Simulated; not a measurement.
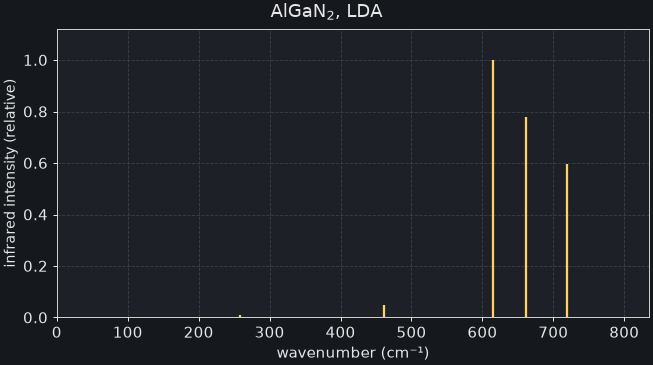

The figure shows the infrared spectrum of the zone-centre phonons for AlGaN₂, space group P-4m2 (No. 115). The spectrum is scaled to its strongest line. These are zero-field (TO) frequencies; inactive modes don't show.

The given structure:
```
Al Ga N
1.0
     3.07896    0.00000    0.00000
     0.00000    3.07896    0.00000
     0.00000    0.00000    4.32957
Al Ga N
1 1 2
Direct
  0.50000 0.50000 0.50000
  0.00000 0.00000 0.00000
  0.50000 0.00000 0.73991
  0.00000 0.50000 0.26009
```

Method: infrared-active and silent optical phonons at the zone centre of an insulator with atoms at rest in the given cell, intensity summed over the level, zero macroscopic field, imaginary frequencies are negative; PAW. Level: LDA, no spin polarisation.

- wave cutoff: 420 eV
- k mesh: 8×8×6
- occupations: fixed
- pressure: 8 GPa

> Which are the strongest infrared lines?

The strongest infrared line is at 615.0 cm⁻¹, followed by 660.9 (78 % of it) and 719.1 (60 % of it).

Limits of the calculation: response not fully shown to be converged on the k mesh.

The computed values:

```tsv
frequency (cm⁻¹)	degeneracy	infrared ((D/Å)²/amu)
258.8	2	0.292
460.7	1	1.73
615.0	2	36.2
660.9	1	28.3
719.1	2	21.6
735.2	1	0
```

The LDA phonon run behind this took 1.7 min (wall time) on one thread of Intel Xeon Platinum 8488C (Sapphire Rapids), with a peak memory of 0.9 GiB. The command was `dft run input.yaml --threads 1 --pin off --max-ram 3072MiB --backend cpu --events-out ev --progress --plain --runs-dir out`. The host was shared, and the program was a development build.
